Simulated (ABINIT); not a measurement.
Run report: Ba, optical-spectrum calculation (part 2 of 2)

Continued. System: Ba (1 atom in the cell). Method: Kohn-Sham DFT of a periodic cell, LDA, PseudoDojo NC SR LDA v0.4.1 standard, no spin polarisation (ABINIT 10.8.3); cutoff 489.81 eV, 10×10×10 k-mesh, methfessel-paxton of 0.1 eV. The structure derives from an entry of the Crystallography Open Database.

Geometry of the input (Å; fractional positions):
```
-2.5065  2.5065  2.5065
2.5065  -2.5065  2.5065
2.5065  2.5065  -2.5065
Ba 0.0000  0.0000  0.0000
```

### What the program printed, continued
```
--- !ResultsGS
iteration_state: {dtset: 1, }
comment   : Summary of ground state results
lattice_vectors:
- [ -4.7365985,   4.7365985,   4.7365985, ]
- [  4.7365985,  -4.7365985,   4.7365985, ]
- [  4.7365985,   4.7365985,  -4.7365985, ]
lattice_lengths: [   8.20403,    8.20403,    8.20403, ]
lattice_angles: [109.471, 109.471, 109.471, ] # degrees, (23, 13, 12)
lattice_volume:   4.2506928E+02
convergence: {deltae:  4.370E-13, res2:  9.341E-14, residm:  3.446E-05, diffor: null, }
etotal    :  -2.81673010E+01
entropy   :   0.00000000E+00
fermie    :   1.46093318E-01
cartesian_stress_tensor: # hartree/bohr^3
- [  5.18403642E-05,   0.00000000E+00,   0.00000000E+00, ]
- [  0.00000000E+00,   5.18403642E-05,   0.00000000E+00, ]
- [  0.00000000E+00,   0.00000000E+00,   5.18403642E-05, ]
pressure_GPa:  -1.5252E+00
xred      :
- [  0.0000E+00,   0.0000E+00,   0.0000E+00, Ba]
cartesian_forces: # hartree/bohr
- [ -0.00000000E+00,  -0.00000000E+00,  -0.00000000E+00, ]
force_length_stats: {min:   0.00000000E+00, max:   0.00000000E+00, mean:   0.00000000E+00, }
...

 Integrated electronic density in atomic spheres:
 ------------------------------------------------
 Atom  Sphere_radius  Integrated_density
    1        2.00000          5.28811172
================================================================================

 ----iterations are completed or convergence reached----

 Mean square residual over all n,k,spin=   15.600E-08; max=  34.462E-06
 reduced coordinates (array xred) for    1 atoms
       0.000000000000      0.000000000000      0.000000000000
 rms dE/dt=  0.0000E+00; max dE/dt=  0.0000E+00; dE/dt below (all hartree)
    1       0.000000000000      0.000000000000      0.000000000000

 cartesian coordinates (angstrom) at end:
    1      0.00000000000000     0.00000000000000     0.00000000000000

 cartesian forces (hartree/bohr) at end:
    1     -0.00000000000000    -0.00000000000000    -0.00000000000000
 frms,max,avg= 0.0000000E+00 0.0000000E+00   0.000E+00  0.000E+00  0.000E+00 h/b

 cartesian forces (eV/Angstrom) at end:
    1     -0.00000000000000    -0.00000000000000    -0.00000000000000
 frms,max,avg= 0.0000000E+00 0.0000000E+00   0.000E+00  0.000E+00  0.000E+00 e/A
 length scales=  8.204029317017  8.204029317017  8.204029317017 bohr
              =  4.341385349200  4.341385349200  4.341385349200 angstroms
 Fermi (or HOMO) energy (hartree) =   0.14609   Average Vxc (hartree)=  -0.28559
 Eigenvalues (hartree) for nkpt=  70  k points:
 kpt#   1, nband=  9, wtk=  0.00400, kpt= -0.0250 -0.0250  0.0750 (reduced coord)
  -0.91722   -0.36200   -0.36133   -0.36133    0.04731    0.20940    0.20940    0.21429
   0.26261
      occupation numbers for kpt#   1
   2.00000    2.00000    2.00000    2.00000    2.00000    0.00000    0.00000    0.00000
   0.00000
 prteigrs : prtvol=0 or 1, do not print more k-points.

--- !EnergyTerms
iteration_state     : {dtset: 1, }
comment             : Components of total free energy in Hartree
kinetic             :  6.44317180047815E+00
hartree             :  4.30319565702856E+00
xc                  : -6.59365139219871E+00
Ewald energy        : -1.92080531147250E+01
psp_core            :  6.10529218177109E-01
local_psp           : -1.72181930272536E+01
non_local_psp       :  3.49572636133972E+00
internal            : -2.81672744971537E+01
'-kT*entropy'       : -2.65102130776340E-05
total_energy        : -2.81673010073668E+01
total_energy_eV     : -7.66471307218268E+02
band_energy         : -3.80629924801404E+00
...

 Cartesian components of stress tensor (hartree/bohr^3)
  sigma(1 1)=  5.18403642E-05  sigma(3 2)=  0.00000000E+00
  sigma(2 2)=  5.18403642E-05  sigma(3 1)=  0.00000000E+00
  sigma(3 3)=  5.18403642E-05  sigma(2 1)=  0.00000000E+00

-Cartesian components of stress tensor (GPa)         [Pressure= -1.5252E+00 GPa]
- sigma(1 1)=  1.52519617E+00  sigma(3 2)=  0.00000000E+00
- sigma(2 2)=  1.52519617E+00  sigma(3 1)=  0.00000000E+00
- sigma(3 3)=  1.52519617E+00  sigma(2 1)=  0.00000000E+00

================================================================================
== DATASET  2 ==================================================================

--- !DatasetInfo
iteration_state: {dtset: 2, }
dimensions: {natom: 1, nkpt: 70, mband: 21, nsppol: 1, nspinor: 1, nspden: 1, mpw: 1565, }
cutoff_energies: {ecut:  18.0, pawecutdg:  -1.0, }
electrons: {nelect:   1.00000000E+01, charge:   0.00000000E+00, occopt:   6.00000000E+00, tsmear:   3.67493222E-03, }
meta: {optdriver: 0, ionmov: 0, optcell: 0, iscf: -3, paral_kgb: 0, }
...

 mkfilename : getden/=0, take file _DEN from output of DATASET   1.

 Exchange-correlation functional for the present dataset will be:
  LDA: Perdew-Wang 92 LSD fit to Ceperley-Alder data - ixc=7
  J.P.Perdew and Y.Wang, PRB 45, 13244 (1992)

 Real(R)+Recip(G) space primitive vectors, cartesian coordinates (Bohr,Bohr^-1):
 R(1)= -4.7365985  4.7365985  4.7365985  G(1)=  0.0000000  0.1055610  0.1055610
 R(2)=  4.7365985 -4.7365985  4.7365985  G(2)=  0.1055610  0.0000000  0.1055610
 R(3)=  4.7365985  4.7365985 -4.7365985  G(3)=  0.1055610  0.1055610  0.0000000
 Unit cell volume ucvol=  4.2506928E+02 bohr^3
 Angles (23,13,12)=  1.09471221E+02  1.09471221E+02  1.09471221E+02 degrees

 getcut: wavevector=  0.0000  0.0000  0.0000  ngfft=  32  32  32
         ecut(hartree)=     18.000   => boxcut(ratio)=   2.04430
--------------------------------------------------------------------------------

================================================================================

--- !BeginCycle
iteration_state: {dtset: 2, }
solver: {iscf: -3, nstep: 120, nline: 4, wfoptalg: 0, }
tolerances: {tolwfr: 1.00E-12, }
...

     iter   Etot(hartree)      deltaE(h)  residm     vres2
 Non-SCF case, kpt    1 ( -0.02500 -0.02500  0.07500), residuals and eigenvalues=
  8.42E-13  4.48E-13  3.80E-13  7.37E-13  2.27E-13  2.66E-13  3.71E-13  2.62E-13
  4.50E-13  6.21E-13  4.56E-13  6.43E-13  5.39E-13  5.60E-13  5.23E-13  7.62E-13
  5.55E-13  2.71E-13  5.73E-07  1.66E-06  1.37E-07
 -9.1722E-01 -3.6200E-01 -3.6133E-01 -3.6133E-01  4.7313E-02  2.0940E-01
  2.0940E-01  2.1429E-01  2.6261E-01  2.6261E-01  3.9515E-01  4.0144E-01
  4.0144E-01  5.6999E-01  5.6999E-01  5.9147E-01  6.3994E-01  6.3994E-01
  7.4586E-01  7.6304E-01  7.8444E-01
 prteigrs : prtvol=0 or 1, do not print more k-points.

--- !ResultsGS
iteration_state: {dtset: 2, }
comment   : Summary of ground state results
lattice_vectors:
- [ -4.7365985,   4.7365985,   4.7365985, ]
- [  4.7365985,  -4.7365985,   4.7365985, ]
- [  4.7365985,   4.7365985,  -4.7365985, ]
lattice_lengths: [   8.20403,    8.20403,    8.20403, ]
lattice_angles: [109.471, 109.471, 109.471, ] # degrees, (23, 13, 12)
lattice_volume:   4.2506928E+02
convergence: {deltae:  0.000E+00, res2:  0.000E+00, residm:  9.998E-13, diffor:  0.000E+00, }
etotal    :  -2.81673010E+01
entropy   :   0.00000000E+00
fermie    :   1.46093320E-01
cartesian_stress_tensor: null
pressure_GPa: null
xred      :
- [  0.0000E+00,   0.0000E+00,   0.0000E+00, Ba]
cartesian_forces: null
force_length_stats: {min: null, max: null, mean: null, }
...

 Integrated electronic density in atomic spheres:
 ------------------------------------------------
 Atom  Sphere_radius  Integrated_density
    1        2.00000          5.28811174
================================================================================

 ----iterations are completed or convergence reached----

 Mean square residual over all n,k,spin=   45.476E-14; max=  99.981E-14
 reduced coordinates (array xred) for    1 atoms
       0.000000000000      0.000000000000      0.000000000000

 cartesian coordinates (angstrom) at end:
    1      0.00000000000000     0.00000000000000     0.00000000000000
 length scales=  8.204029317017  8.204029317017  8.204029317017 bohr
              =  4.341385349200  4.341385349200  4.341385349200 angstroms
 Eigenvalues (hartree) for nkpt=  70  k points:
 kpt#   1, nband= 21, wtk=  0.00400, kpt= -0.0250 -0.0250  0.0750 (reduced coord)
  -0.91722   -0.36200   -0.36133   -0.36133    0.04731    0.20940    0.20940    0.21429
   0.26261    0.26261    0.39515    0.40144    0.40144    0.56999    0.56999    0.59147
   0.63994    0.63994    0.74586    0.76304    0.78444
      occupation numbers for kpt#   1
   2.00000    2.00000    2.00000    2.00000    2.00000    0.00000    0.00000    0.00000
   0.00000    0.00000    0.00000    0.00000    0.00000    0.00000    0.00000    0.00000
   0.00000    0.00000    0.00000    0.00000    0.00000
 prteigrs : prtvol=0 or 1, do not print more k-points.

--- !EnergyTerms
iteration_state     : {dtset: 2, }
comment             : Components of total free energy in Hartree
kinetic             :  6.44317173959607E+00
hartree             :  4.30319565702856E+00
xc                  : -6.59365139219871E+00
Ewald energy        : -1.92080531147250E+01
psp_core            :  6.10529218177109E-01
local_psp           : -1.72181930272536E+01
non_local_psp       :  3.49572640161155E+00
internal            : -2.81672745177640E+01
'-kT*entropy'       : -2.65102109779780E-05
total_energy        : -2.81673010279750E+01
...

--- !EnergyTermsDC
iteration_state     : {dtset: 2, }
comment             : '"Double-counting" decomposition of free energy'
band_energy         : -3.80629925330513E+00
Ewald energy        : -1.92080531147250E+01
psp_core            :  6.10529218177109E-01
xc_dc               : -5.76345134730213E+00
internal            : -2.81672744971551E+01
'-kT*entropy'       : -2.65102109779780E-05
total_energy_dc     : -2.81673010073661E+01
...

================================================================================
== DATASET  3 ==================================================================

--- !DatasetInfo
iteration_state: {dtset: 3, }
dimensions: {natom: 1, nkpt: 70, mband: 17, nsppol: 1, nspinor: 1, nspden: 1, mpw: 1565, }
cutoff_energies: {ecut:  18.0, pawecutdg:  -1.0, }
electrons: {nelect:   1.00000000E+01, charge:   0.00000000E+00, occopt:   6.00000000E+00, tsmear:   3.67493222E-03, }
meta: {optdriver: 8, wfk_task: 7, }
...

 mkfilename : getwfk/=0, take file _WFK from output of DATASET   2.

 Exchange-correlation functional for the present dataset will be:
  LDA: Perdew-Wang 92 LSD fit to Ceperley-Alder data - ixc=7
  J.P.Perdew and Y.Wang, PRB 45, 13244 (1992)

--------------------------------------------------------------------------------

 Computation of velocity matrix elements (DDK)

 Parameters extracted from the Abinit header:
    ecut:     18.0
    nkpt:    2000
    mband:   21
    nsppol:  1
    nspinor: 1
    useylm:  0
    inclvkb: 2
    bmin: 1, bmax: 21
    Computing diagonal and off-diagonal matrix elements
    Between band index bmin: 1, bmax: 21

== END DATASET(S) ==============================================================
================================================================================

 -outvars: echo values of variables after computation  --------
            acell      8.2040293170E+00  8.2040293170E+00  8.2040293170E+00 Bohr
           etotal1    -2.8167301007E+01
           etotal2    -2.8167301007E+01
           etotal3     0.0000000000E+00
            fcart1    -0.0000000000E+00 -0.0000000000E+00 -0.0000000000E+00
            fcart3     0.0000000000E+00  0.0000000000E+00  0.0000000000E+00
            rprim     -5.7735026920E-01  5.7735026920E-01  5.7735026920E-01
                       5.7735026920E-01 -5.7735026920E-01  5.7735026920E-01
                       5.7735026920E-01  5.7735026920E-01 -5.7735026920E-01
           strten1     5.1840364222E-05  5.1840364222E-05  5.1840364222E-05
                       0.0000000000E+00  0.0000000000E+00  0.0000000000E+00
           strten3     0.0000000000E+00  0.0000000000E+00  0.0000000000E+00
                       0.0000000000E+00  0.0000000000E+00  0.0000000000E+00
 Calculation completed.
```

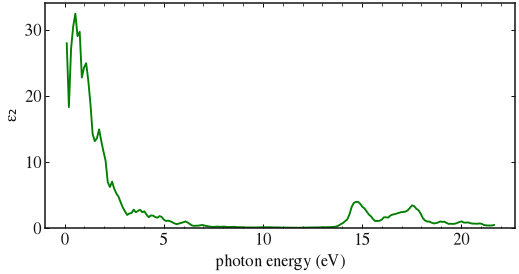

Fig. 1: Imaginary part of the dielectric function (first component that the program prints). The highest peak, 32.4, lies at 0.54 eV.

### Key numbers

| quantity | value |
| --- | --- |
| outcome | converged |
| space group (tolerance 0.01 Å) | Im-3m (229) |
| electrons treated | 10 |
| free energy | −766.4713 eV |
| Fermi energy | 3.975 eV |
| pressure | −1.53 GPa |
| largest force (length of the vector) | under 0.001 eV/Å |
| hardware | 1 thread of AMD EPYC (Zen 3), 200 GiB of memory available, shared host |

### Notes

Points of doubt noted for this run: dojo041 ba apart from other sets; no intraband term.
